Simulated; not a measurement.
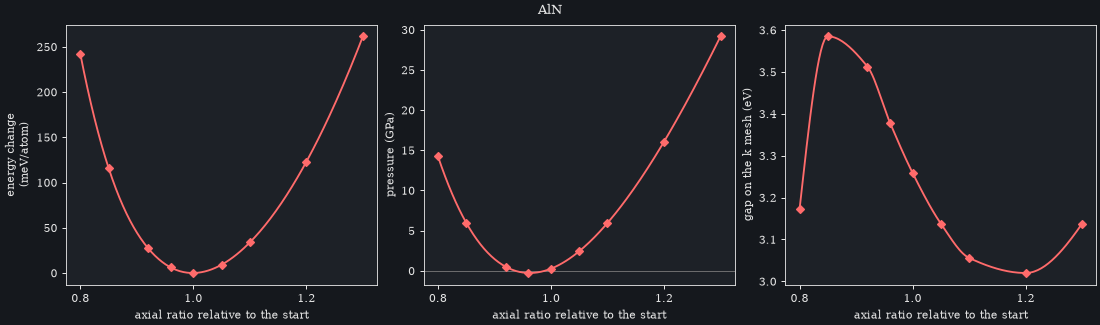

The figure shows the energy change, pressure and gap on the k mesh against relative axial ratio for AlN, space group P6_3/mmc (No. 194).

Structure:
```xyz
4
Lattice="3.3121 0.0000 0.0000 -1.6561 2.8684 0.0000 0.0000 0.0000 4.1876" Properties=species:S:1:pos:R:3 pbc="T T T"
Al    0.0000    1.9123    3.1407
Al    1.6561    0.9561    1.0469
N     0.0000    1.9123    1.0469
N     1.6561    0.9561    3.1407
```

Calculation: deformation of a crystal at fixed volume, lengths along the axis scaled against those across it, fractional coordinates fixed, by plane-wave density functional theory with PAW datasets, free energies less that of the undisturbed cell, pressure positive in compression; scalar-relativistic. Level: PBE, no spin polarisation.

wave cutoff 420 eV; k mesh 9×9×6; occupations Gaussian; smearing width 0.05 eV; k shift (0, 0, 0) (mesh steps); start as given; path axial; axis direction (0, 0, 1) (Cartesian unit vector).

Question: Where is the energy change lowest, and are there other minima?

Answer: The lowest computed point is at relative axial ratio 1.00 (0 meV/atom), and no other minimum shows.

Question: How does the pressure vary with relative axial ratio?

Answer: It goes from 14.3 GPa at relative axial ratio 0.80 to 29.2 GPa at 1.30, not monotonically, with a low of −0.3 GPa at 0.96, and changes sign near 0.95 and 0.98.

Keep in mind: odd k mesh can miss points on the zone edge; reference crystal is not relaxed; the atomic fractions, and in a volume scan the shape, are frozen while scaling, which makes layered, chain and framework solids too stiff.

Run times: 9 of the runs behind this (PBE single point; inputs of 4 atoms) took 1.2 to 1.4 s of wall time each (median 1.2 s), on one thread (processor not recorded). The program was a development build.
